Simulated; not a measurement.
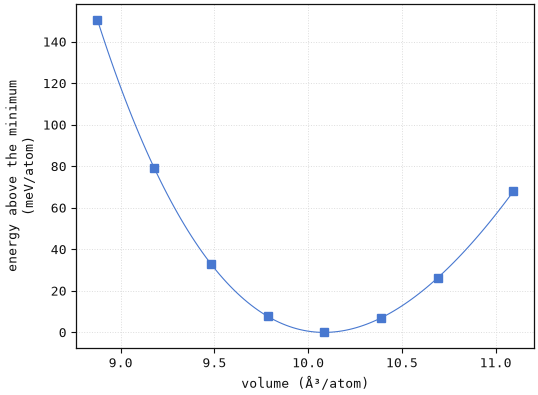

The picture above shows the energy above the minimum against volume.

Computed with an electronic-structure code: third-order Birch-Murnaghan fit to density functional energies at scaled volumes of the given relaxed cell, shape and atoms relaxed at each volume (as far as symmetry leaves them free); energies count from the fitted minimum; plane waves with PAW datasets, Γ-centred k mesh. Level: PBEsol, no spin polarisation.

Q: For which of these solids was it computed?
A. Au, Fm-3m (No. 225)
B. TiAl₃, Pm-3m (No. 221)
C. CoPtO₂, R-3m (No. 166)
D. SnO, P4/nmm (No. 129)

A: C, CoPtO₂: energy above the minimum from 0.0 meV/atom to 150.7 meV/atom, V0 10.09 Å³/atom, B0 260 GPa. The others give: SnO, energy above the minimum from 0.0 meV/atom to 7.6 meV/atom, V0 17.21 Å³/atom, B0 32.3 GPa; Au, energy above the minimum from 0.0 meV/atom to 178.3 meV/atom, V0 17.03 Å³/atom, B0 175 GPa; TiAl₃, energy above the minimum from 0.0 meV/atom to 95.4 meV/atom, V0 15.39 Å³/atom, B0 112 GPa.

For CoPtO₂, limits of the calculation: no spin polarisation, a magnetic state may lie lower.

For SnO, limits of the calculation: a crossing between the sampled k points may be missed; pressure derivative unusual.

Wall-clock times, where recorded: PBEsol single point (14 runs), 1.1 to 5.2 s each; PBEsol fixed-volume relaxation (11 runs, 4 atoms), 69 s to 2.4 min each; PBEsol cell relaxation (4 runs), 7.2 s to 2.6 min each. They ran on one thread of various AMD EPYC, Arm Neoverse and Intel Xeon processors. Each time covers all that its run computed. The hosts were shared with other jobs. The program was a development build.
